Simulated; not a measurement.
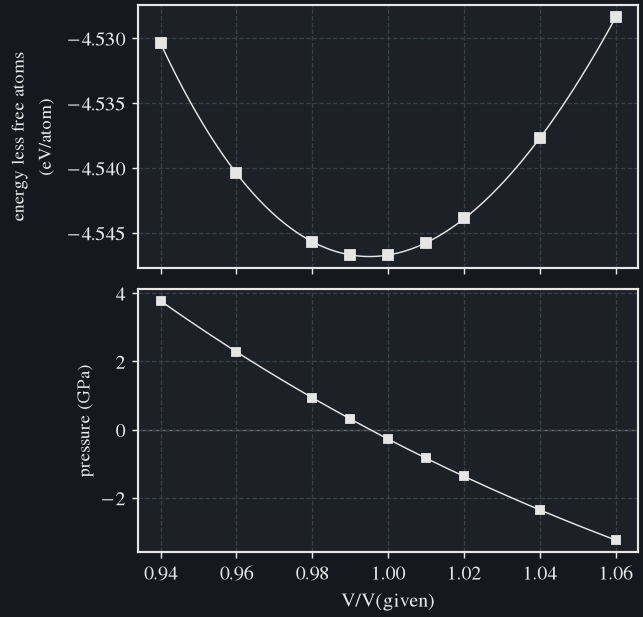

Plotted: energy less free atoms and pressure against V/V(given) for LaAg, space group Pm-3m (No. 221).

Cell as given: a = 3.760 Å, b = 3.760 Å, c = 3.760 Å, α = 90.00°, β = 90.00°, γ = 90.00°; 2 atoms.

Computed with an electronic-structure code: periodic Kohn-Sham DFT of a crystal at fixed atoms, scaled to the stated factor times the given cell; pressure positive in compression, energy less spherical unpolarised free atoms. Level: PBEsol.

| setting | value |
| --- | --- |
| method | all-electron LAPW |
| relativity | scalar |
| k mesh | 9×9×9 |
| occupations | Fermi–Dirac |
| smearing width | 0.08 eV |
| basis error target | 0.25 (meV/atom) |
| nucleus | Gaussian |

V(given) is 26.58 Å³/atom.

> How stiff is the solid, and where is its volume at rest?

A third-order Birch–Murnaghan fit gives V0 = 26.45 Å³/atom, B0 = 58.7 GPa and B′ = 4.4.

> Read off the course of the pressure.

It falls from 3.771 GPa at V/V(given) 0.94 to −3.240 GPa at 1.06, and changes sign near 1.00.

Caveats: no spin-orbit coupling on heavy atoms.

The computed values:

| V/V(given) | energy less free atoms (eV/atom) | pressure (GPa) |
| --- | --- | --- |
| 0.94 | −4.5304 | 3.771 |
| 0.96 | −4.5404 | 2.279 |
| 0.98 | −4.5457 | 0.933 |
| 0.99 | −4.5467 | 0.312 |
| 1.00 | −4.5467 | −0.280 |
| 1.01 | −4.5458 | −0.840 |
| 1.02 | −4.5439 | −1.372 |
| 1.04 | −4.5377 | −2.355 |
| 1.06 | −4.5284 | −3.240 |

Run times: 9 timed runs behind this (inputs of 2 atoms) took 9.5 to 17 s of wall time each (median 9.8 s), on one thread of Intel Xeon 6975P-C (Granite Rapids). Launch command: `dft run input.yaml --threads 1 --pin off --max-ram 3072MiB --backend cpu --events-out ev --progress --plain --runs-dir out`. The hosts were shared, and the program was a development build.
